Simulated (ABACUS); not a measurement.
# A series of single points on TaS$_{2}$

System: TaS$_{2}$ (R3m, 3 atoms in the cell).
Method: Kohn-Sham DFT of a periodic cell, PBE, PseudoDojo NC SR 0.4.1 PBE standard, no spin polarisation (ABACUS 3.10.1).

The 7 runs differ only in the geometry, by an even scaling of the cell at fixed fractional positions. The structure derives from a Materials Project entry.

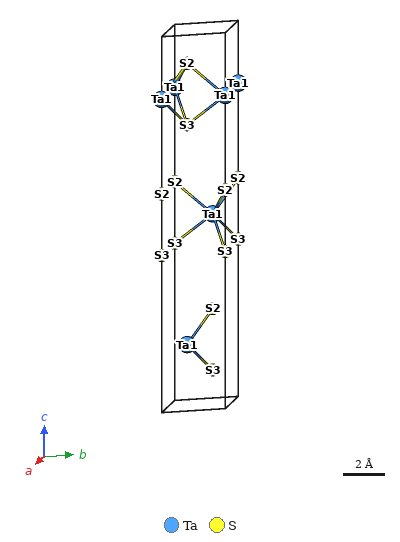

Figure 1. The structure of run 4 (ball-and-stick view of the cell 3 times as large as that of the calculation, set on its symmetry axes, seen slightly off an axis; atoms are numbered from 1 in the order of the input).

### The input of run 4
```
INPUT_PARAMETERS
suffix              TaS2
calculation         scf
basis_type          lcao
pseudo_dir          ./
orbital_dir         ./
symmetry            1
dft_functional      pbe
ecutwfc             100
pseudo_rcut         10
nspin               1
nbands              17
ks_solver           genelpa
smearing_method     fd
smearing_sigma      0.00367493
scf_thr             1e-07
scf_nmax            100
mixing_type         broyden
mixing_beta         0.7
cal_force           1
cal_stress          1
out_mul             1
```

### File STRU of run 4
```
ATOMIC_SPECIES
Ta 180.9479 Ta.upf
S 32.0600 S.upf

NUMERICAL_ORBITAL
Ta_confined-atom_7au_3s2p2d1f.orb
S_confined-atom_7au_2s2p1d.orb

LATTICE_CONSTANT
1.8897261246

LATTICE_VECTORS
1.6688130158 0.9634896439 6.3284135830
-1.6688130158 0.9634896439 6.3284135830
0.0000000000 -1.9269792878 6.3284135830

ATOMIC_POSITIONS
Direct

Ta
0.0
1
0.1667489900 0.1667489900 0.1667489900 1 1 1

S
0.0
2
0.4184459300 0.4184459300 0.4184459300 1 1 1
0.5818050800 0.5818050800 0.5818050800 1 1 1
```

### File KPT of run 4
```
K_POINTS
0
Gamma
9 9 9 0 0 0
```

Command:
```bash
OMP_NUM_THREADS=1 mpirun -np 4 abacus > log
```

Run 5 differs from it as follows:
```diff
-1.6688130158 0.9634896439 6.3284135830
--1.6688130158 0.9634896439 6.3284135830
-0.0000000000 -1.9269792878 6.3284135830
+1.6798650797 0.9698705560 6.3703248281
+-1.6798650797 0.9698705560 6.3703248281
+0.0000000000 -1.9397411120 6.3703248281
```

### Results, with one run withheld

| run | volume per atom (Å³) | free energy per atom, from the lowest run given (meV) | pressure (GPa) |
| --- | --- | --- | --- |
| 1 | 19.130 | 51.78 | 11.64 |
| 2 | 19.537 | 26.60 | 8.25 |
| 3 | 19.944 | 9.61 | 5.19 |
| 4 | 20.351 | 0.00 | 2.42 |
| 5 | 20.758 | ? | ? |
| 6 | 21.165 | 0.17 | −2.33 |
| 7 | 21.572 | 8.71 | −4.36 |

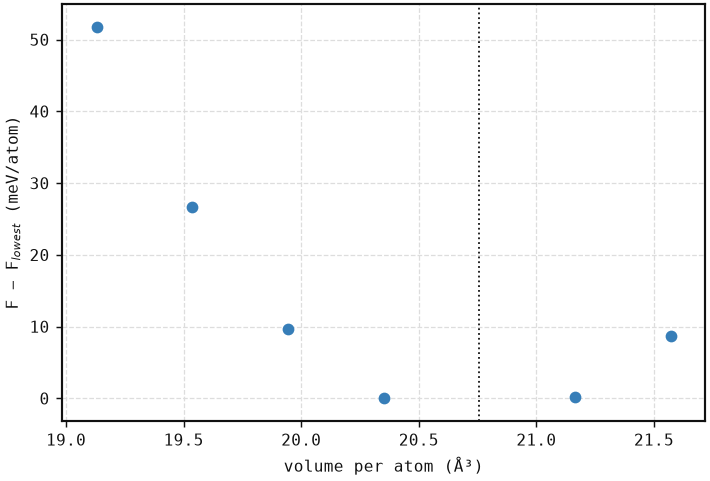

Figure 2. Free energy per atom of the runs given; the dotted line marks run 5.

Fit the runs given and predict run 5.

A cubic polynomial in V^(−2/3) (the Birch–Murnaghan form), fitted to the 6 runs given, misses them by under 0.01 meV per atom. With x = V^(−2/3) − 0.13459 Å⁻², it reads F = 1.6881 + 4318.1 x + 1.0105e+06 x² + 6.2261e+05 x³ (meV per atom). At run 5 it gives −2.93 meV per atom, and the run itself gives −2.93. The slope of the fit gives a pressure −dF/dV of −0.07 GPa there, and the run prints −0.07 GPa. The fit has its minimum at 20.746 Å³ per atom, where V d²F/dV² gives 121 GPa. Cell shape and fractional positions are held, so this is the stiffness under even scaling; the relaxed bulk modulus wasn't computed and can be far lower in a crystal of layers, chains or molecules like this one.

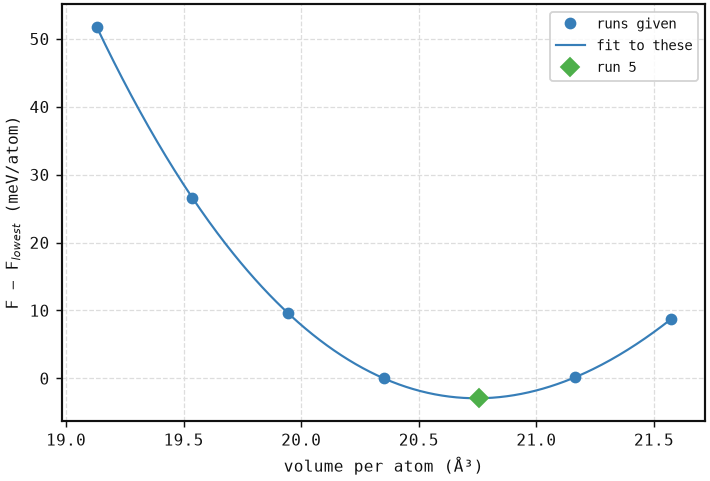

Figure 3. The fit and the withheld run.

### Some lines of the output (run 5)
```
[...]
 E_Fermi        0.6437409203         8.7585445519
 E_Fermi        0.6260423107         8.5177426150
 E_Fermi        0.6300735015         8.5725897798
 E_Fermi        0.6305099236         8.5785276059
 E_Fermi        0.6304779377         8.5780924165
 E_Fermi        0.6304730987         8.5780265776
 E_Fermi        0.6304716057         8.5780062652
 E_Fermi        0.6304719002         8.5780102713
 E_KS(sigma->0) -174.5701138930      -2375.1482494543
 E_Fermi        0.6304719178         8.5780105114
 final etot is -2375.1581927 eV
 EFERMI = 8.5780105114 eV
 TOTAL-PRESSURE: -0.727201 KBAR
 !FINAL_ETOT_IS -2375.1581926800126894 eV
```

Notes: Points of doubt noted for this run: home made orbitals. Spin–orbit coupling is left out, which matters for Ta. The cell holds an odd number of electrons but the run has no spin polarisation, so it comes out as a metal.

Wall time of the runs with 3 atoms in the input: PBE single point, 16 s; PBE equation of state (6 runs), 17 to 18 s each. They ran on 4 MPI ranks of Intel Xeon at 2.8 GHz (Skylake/Cascade Lake). This isn't a like-for-like benchmark. The hosts were shared with other jobs, which can slow a run.
